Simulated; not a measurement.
System: Al2O3.

Input file:

```
crystal:
  lattice:
    - [3.017482544, 0.0, 0.0]
    - [-1.508741272, 2.6132165386, 0.0]
    - [0.0, 0.0, 7.5746360022]
  atoms:
    - { symbol: Al, position: [0.0, 0.0, 0.722049] }
    - { symbol: Al, position: [0.0, 0.0, 0.277951] }
    - { symbol: O, position: [0.0, 0.0, 0.5] }
    - { symbol: O, position: [0.6666666667, 0.3333333333, 0.800546] }
    - { symbol: O, position: [0.3333333333, 0.6666666667, 0.199454] }
hamiltonian:
  xc: lda
  pseudopotentials: { kind: paw }
kpoints:
  mp_grid: { grid: [10, 10, 4] }
  band_path:
    path:
      - [[0.0, 0.0, 0.0], [0.5, 0.0, 0.0], [0.3333333333, 0.3333333333, 0.0], [0.0, 0.0, 0.0], [0.0, 0.0, 0.5], [0.5, 0.0, 0.5], [0.3333333333, 0.3333333333, 0.5], [0.0, 0.0, 0.5]]
      - [[0.5, 0.0, 0.5], [0.5, 0.0, 0.0]]
      - [[0.3333333333, 0.3333333333, 0.0], [0.3333333333, 0.3333333333, 0.5]]
    npoints: 14
scf:
  occupations: { method: fermi_dirac, width: 0.05 }
  n_extra_bands: 12
output:
  forces: true
  stress: true
  eigenvalues: true
  fatbands: true
  write_density: true
  write_potential: true
  elf: true
  volumetric_format: npy
```

Launched as:

```sh
dft run input.yaml --threads 2 --pin off --max-ram 5632MiB --backend cpu --events-out ev --progress --plain --runs-dir out
```

Below, planes, directions and counts refer to the conventional cell (a = 3.02 Å, b = 3.02 Å, c = 7.57 Å, α = 90.00°, β = 90.00°, γ = 120.00°).

Space group P-3m1; a cell that goes back to a database of computed crystals (as listed there, or changed since), not necessarily the ambient phase; not relaxed (largest force 0.5 eV/Å); computed pressure about −8 GPa in this cell.

Level of theory: Kohn-Sham DFT of a periodic cell, LDA, built-in PAW.

Predict the valence pseudo-density and electron localisation function between the atoms.

Answer. Al–O (1.84 Å): ρ at the midpoint is about 0.67 e/Å³; the ELF peaks at about 0.85 in the valence shell of O, 0.7 Å from its nucleus, and is about 0.80 at the midpoint.

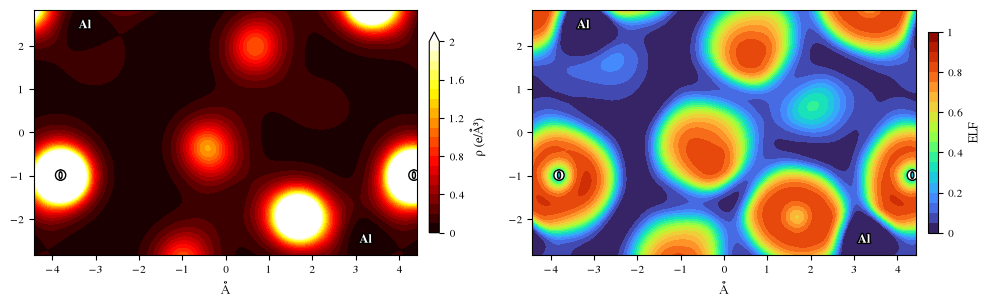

Computed valence pseudo-density and electron localisation function on the (111) plane of the conventional cell, in this order. Atoms just off the plane (Al, 0.7 Å away and O, 0.3 Å away) can leave unmarked features too.
